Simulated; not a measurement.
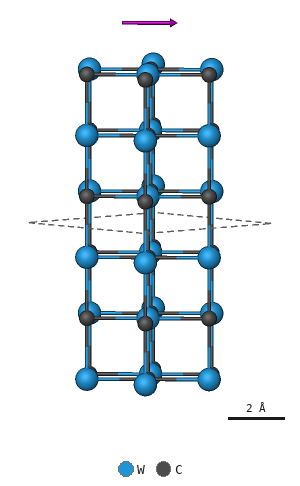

A crystal of WC (Fm-3m): the crystal above a cut along the (0 0 1) plane of the conventional cell (between a plane of C/W below and one of C/W above, 2.19 Å apart) is slid rigidly by fractions of an in-plane lattice vector 4.38 Å long (a generalised stacking fault). One cut stands in each cell, which starts 8.8 Å high; nothing is relaxed, and the dashed outline marks the cut, the arrow on top the direction of slip. The picture shows the perfect crystal around the cut (dashed). A ball-and-stick model of the layers on both sides of the cut, seen from the side, nearly along the cut plane.

Computed with DFT PBE, scalar-relativistic, plane waves, PAW. (plane-wave cutoff 420 eV; k-point mesh 19 × 19 × 7; occupations gaussian; smearing width 0.15 eV; no spin polarisation). Energies (free energies at the smearing named) are counted from the relaxed crystal.

Input
```yaml
crystal:
  lattice:
    - [-2.1900108576, -2.1900108576, 0.0]
    - [2.1900108576, -2.1900108576, 0.0]
    - [0.0, 0.0, 8.7600434303]
  atoms:
    - { symbol: W, position: [0.5, 0.5, 0.25] }
    - { symbol: W, position: [0.0, 0.0, 0.5] }
    - { symbol: W, position: [0.5, 0.5, 0.75] }
    - { symbol: W, position: [0.0, 0.0, 0.0] }
    - { symbol: C, position: [0.0, 0.0, 0.25] }
    - { symbol: C, position: [0.5, 0.5, 0.5] }
    - { symbol: C, position: [0.0, 0.0, 0.75] }
    - { symbol: C, position: [0.5, 0.5, 0.0] }
basis:
  ecutwfc: 420
kpoints:
  mp_grid: { grid: [19, 19, 7] }
hamiltonian:
  xc: pbe
scf:
  occupations: { method: gaussian, width: 0.15 }
output:
  forces: true
  stress: true
  eigenvalues: true
```

Command:
```bash
dft run input.yaml --threads 2 --pin off --max-ram 5120MiB --backend cpu --events-out ev --progress --plain --runs-dir out
```

**What energies does the calculation give (the slip: 0.000, 0.083, 0.167, 0.250, 0.333, 0.417, 0.500, 0.583, 0.667, 0.750, 0.833, 0.917, 1.000)?**

```tsv
slip (fraction of the lattice vector)	γ (mJ/m²)
0.000	0
0.083	165
0.167	996
0.250	2977
0.333	5002
0.417	6283
0.500	6695
0.583	6283
0.667	5002
0.750	2977
0.833	996
0.917	165
1.000	0
```

Points that are alike by symmetry were computed once.

The curve starts and ends at zero, since a full lattice vector restores the crystal. Its highest computed point is 6695 mJ/m² at slip 0.50, which the unstable stacking-fault energy of this rigid path equals or slightly exceeds. No local minimum shows among the points, so there is no metastable fault on this line. The path is symmetric about half-way. Relaxation across the fault would lower the values.

The computed profile (hollow markers are points alike by symmetry):

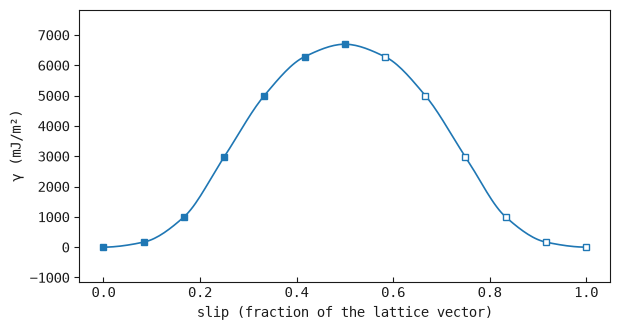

Time and hardware: 7 of the runs behind this (PBE single point; inputs of 8 atoms) took 19 to 90 s of wall time each (median 62 s), on 2 threads of Arm Neoverse V1. The hosts were shared with other jobs. The program was a development build.
